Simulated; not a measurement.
**WS$_{2}$: density, localisation and related maps**

The calculation's input:

```
crystal:
  lattice:
    - [3.101395743, 0.0, 0.0]
    - [-1.5506978715, 2.6858875006, 0.0]
    - [0.0, 0.0, 11.9399670432]
  atoms:
    - { symbol: W, position: [0.2900876043, 0.6666666667, 0.7499331087] }
    - { symbol: W, position: [0.7099123957, 0.3333333333, 0.2500668913] }
    - { symbol: S, position: [0.3760734069, 0.6666666667, 0.1203774713] }
    - { symbol: S, position: [0.6239377893, 0.3333333333, 0.6202447091] }
    - { symbol: S, position: [0.3760622107, 0.6666666667, 0.3797552909] }
    - { symbol: S, position: [0.6239265931, 0.3333333333, 0.8796225287] }
basis:
  ecutwfc: 420
kpoints:
  mp_grid: { grid: [12, 12, 4] }
hamiltonian:
  xc: pbe
  dispersion: d3bj
scf:
  occupations: { method: gaussian, width: 0.05 }
output:
  forces: true
  stress: true
  eigenvalues: true
  write_density: true
  write_potential: true
  elf: true
  volumetric_format: npy
```

Command:

```sh
dft run input.yaml --threads 2 --pin off --max-ram 4096MiB --backend cpu --events-out ev --progress --plain --runs-dir out
```

Below, planes, directions and counts refer to the conventional cell (a = 3.10 Å, b = 11.94 Å, c = 3.10 Å, α = 90.00°, β = 120.00°, γ = 90.00°).

Space group P2₁/m (the run itself found P-1); a structure from a database of computed crystals, not necessarily the ambient phase; changed on purpose from its base cell (mode 4 frozen in at -0.136 Å, equal normal strain along x, y and z -0.0167); not relaxed (largest force 0.9 eV/Å); computed pressure about 10 GPa in this cell.

Computed with DFT PBE+D3(BJ), scalar-relativistic, plane waves, PAW.

In a PAW calculation such maps are meaningful between the atoms, not at the nuclei.

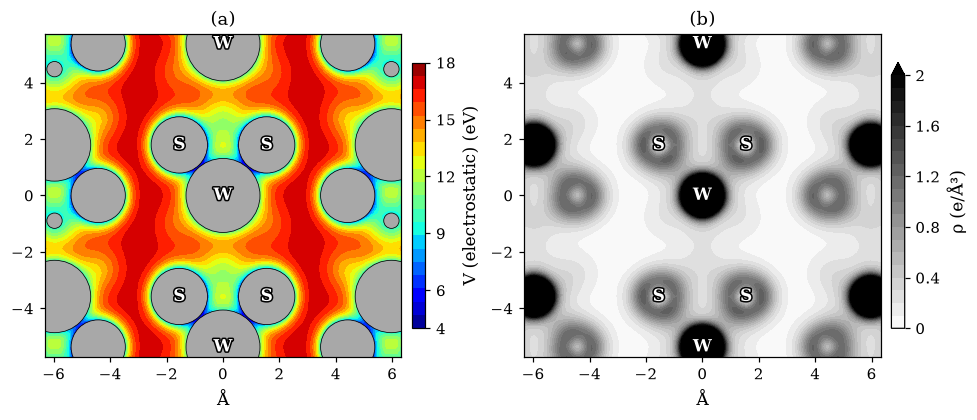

Figure 1. (a) electrostatic potential energy of an electron; (b) valence electron density on the (101) plane of the conventional cell. Grey discs cover the atomic cores in the potential map.

> Read the bonding off the picture.

- The plane passes through W and S nuclei.
- Atoms just off the plane (W, 0.3 Å away and S, 0.3 Å away) can leave unmarked features too.
- W–S (2.37 Å): ρ at the midpoint is about 0.67 e/Å³.
- Between the atoms the lowest density in this plane is 0.02 e/Å³.
- Outside the cores the potential energy rises away from the atoms and is highest about 2.1 Å from the nearest atoms; its zero is arbitrary.

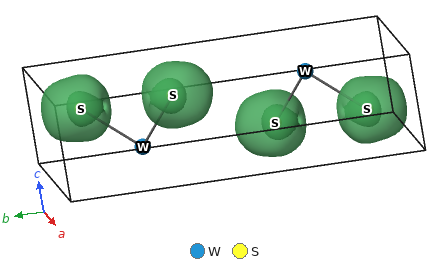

Figure 2. Isosurface of the electron localisation function at 0.7 (green), seen at an oblique angle. Only the valence region is drawn (cores and ρ < 0.01 e/Å³ removed). Sticks mark near contacts.

> What do the ELF domains correspond to?

At this value the surface marks out four regions wrapped around S (the valence shell of each), counted in one cell of 6 atoms. Any copies at cell faces, edges or corners count once.


W–S (2.37 Å): the ELF peaks at about 0.85 in the valence shell of S, 0.8 Å from its nucleus, and is about 0.50 at the midpoint.

> Does the calculation make it a metal, or give it a gap?

It is gapped, with a Kohn–Sham gap of 0.81 eV on the k-point mesh (the band edges may lie off the mesh, which would make the gap smaller).

Run time: the PBE+D3(BJ) single point behind this (6 atoms in its input) took 8.3 s of wall time on 2 threads of AMD EPYC 9R45 (Zen 5), with a peak memory of 0.89 GiB. The host was shared with other jobs. The program was a development build.
